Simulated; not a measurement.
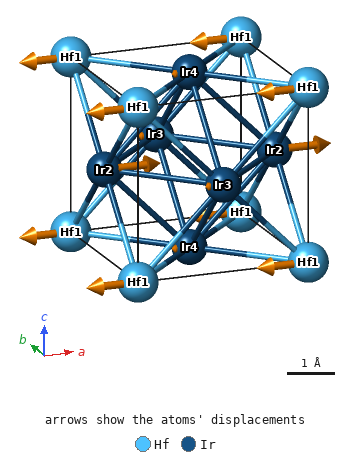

The lowest optical mode of crystalline HfIr3, space group Pm-3m (No. 221), at the zone centre. The orange arrows are the displacements of the atoms (eigenvector over the root of the mass), of arbitrary overall length and sign. Style: ball-and-stick. Shown: the cell of the calculation, slightly off an axis.

The calculation used DFT PBEsol, scalar-relativistic, plane waves, PAW.

Input file:
```yaml
crystal:
  lattice:
    - [3.9253335023, 0.0, 0.0]
    - [0.0, 3.9253335023, 0.0]
    - [0.0, 0.0, 3.9253335023]
  atoms:
    - { symbol: Hf, position: [0.0, 0.0, 0.0] }
    - { symbol: Ir, position: [0.0, 0.5, 0.5] }
    - { symbol: Ir, position: [0.5, 0.0, 0.5] }
    - { symbol: Ir, position: [0.5, 0.5, 0.0] }
basis:
  ecutwfc: 420
kpoints:
  mp_grid: { grid: [12, 12, 12] }
hamiltonian:
  xc: pbesol
scf:
  occupations: { method: fermi_dirac, width: 0.15 }
output:
  eigenvalues: true
phonons:
  method: dfpt
  eigenvectors: true
```

Command:
```bash
dft run input.yaml --threads 1 --pin off --max-ram 3072MiB --backend cpu --events-out ev --progress --plain --runs-dir out
```

The frequencies depend somewhat on the k-mesh and the smearing.

Is the structure stable against all modes at this point?

Yes: this softest mode has a real frequency, and so have all others here. That speaks for this wave vector alone: the rest of the zone isn't judged here. This is the T₁u mode (triply degenerate; one member of the set is drawn) at 134 cm⁻¹, the lowest optical level, infrared-active by symmetry. All motion is along a; the kinetic energy is shared as Ir 60 %, Hf 40 %. In this calculation the crystal has no gap, so free carriers would screen its infrared response.

Time and hardware: a run of the PBEsol phonon calculation behind this needed 14 min on one thread of Arm Neoverse V1, with a peak memory of 2.2 GiB. The host was shared, and the program was a development build.
